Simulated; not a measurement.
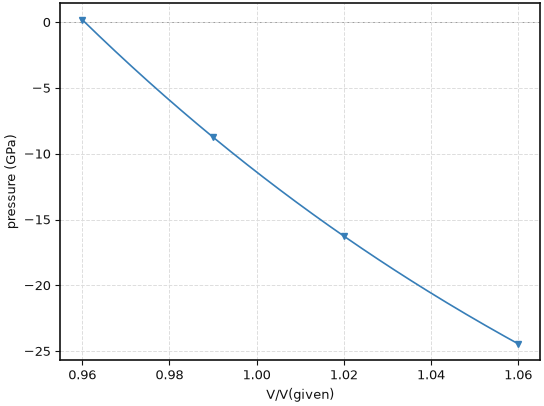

The figure shows the pressure against V/V(given) for NbRu₃, space group Pm-3m (No. 221).

The given structure:
```
CELL_PARAMETERS angstrom
3.88000 0.00000 0.00000
0.00000 3.88000 0.00000
0.00000 0.00000 3.88000
ATOMIC_POSITIONS crystal
Nb 0.00000 0.00000 0.00000
Ru 0.00000 0.50000 0.50000
Ru 0.50000 0.00000 0.50000
Ru 0.50000 0.50000 0.00000
```

How it was computed, with an electronic-structure code: periodic Kohn-Sham DFT of a crystal at fixed atoms, scaled to the stated factor times the given cell; pressure positive in compression. Level: LDA.

```tsv
setting	value
method	all-electron PAW
relativity	scalar
k mesh	9×9×9
occupations	Fermi–Dirac
smearing width	0.05 eV
nucleus	Gaussian
```

V(given) is 14.60 Å³/atom.

From this curve and the settings, what does the calculation give for the largest field gradient Vzz at the same points?

The largest field gradient Vzz rises from −1.130 1e21 V/m² at V/V(given) 0.96 to 0.359 1e21 V/m² at 1.06.

```
V/V(given)  largest field gradient Vzz (1e21 V/m²)
      0.96                                  -1.130
      0.99                                  -0.594
      1.02                                  -0.141
      1.06                                   0.359
```

Limits of the calculation: field gradient without spin-orbit coupling on heavy atoms; no gap: field gradients move with the k mesh.

Timing: 4 timed runs behind this (inputs of 4 atoms) took 25 to 28 s of wall time each, on one thread of Arm Neoverse V1. Launch command: `dft run input.yaml --threads 1 --pin off --max-ram 4096MiB --backend cpu --events-out ev --progress --plain --runs-dir out`. The hosts were shared with other jobs. The program was a development build.
